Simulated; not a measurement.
```
Sr As Co
1.0
     3.91479    0.00000    0.00000
     0.00000    3.91479    0.00000
     0.00000    0.00000   11.50824
Sr As Co
2 4 4
Direct
  0.00000 0.00000 0.00000
  0.50000 0.50000 0.50000
  0.00000 0.00000 0.64277
  0.50000 0.50000 0.14277
  0.00000 0.00000 0.35723
  0.50000 0.50000 0.85723
  0.50000 0.00000 0.25000
  0.00000 0.50000 0.75000
  0.00000 0.50000 0.25000
  0.50000 0.00000 0.75000
```

Space group I4/mmm; a cell that goes back to a database of computed crystals (as listed there, or changed since), not necessarily the ambient phase; spin-polarised.

Method: Kohn-Sham DFT of a periodic cell, RPBE with D4, built-in PAW.

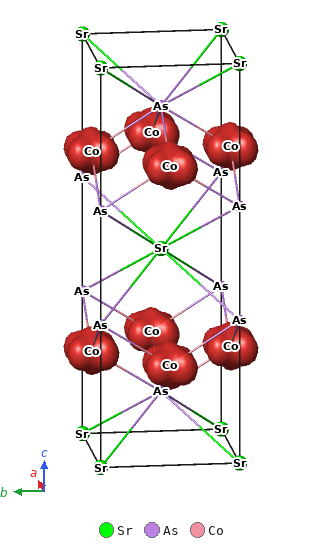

SrCo₂As₂. Isosurface of the spin density at +0.06 e/Å³ (red), seen at an oblique angle. Sticks mark near contacts.

In a PAW calculation such maps are meaningful between the atoms, not at the nuclei.

Question: Where is the spin, and how is it ordered?

Answer: The largest spin moments sit on Co: +0.5 μB (×4) in one cell of 10 atoms: parallel moments (a ferromagnetic arrangement) in this solution. The cell of the calculation (5 atoms) carries 0.9 μB of net spin moment.

The RPBE+D4 cell relaxation behind this (5 atoms in its input) took 2.7 min (wall time) on 2 threads of Intel Xeon Platinum 8175M (Skylake/Cascade Lake), with a peak memory of 0.83 GiB. Launch command: `dft run input.yaml --threads 2 --pin off --max-ram 5632MiB --backend cpu --events-out ev --progress --plain --runs-dir out`. The host was shared with other jobs. The program was a development build.
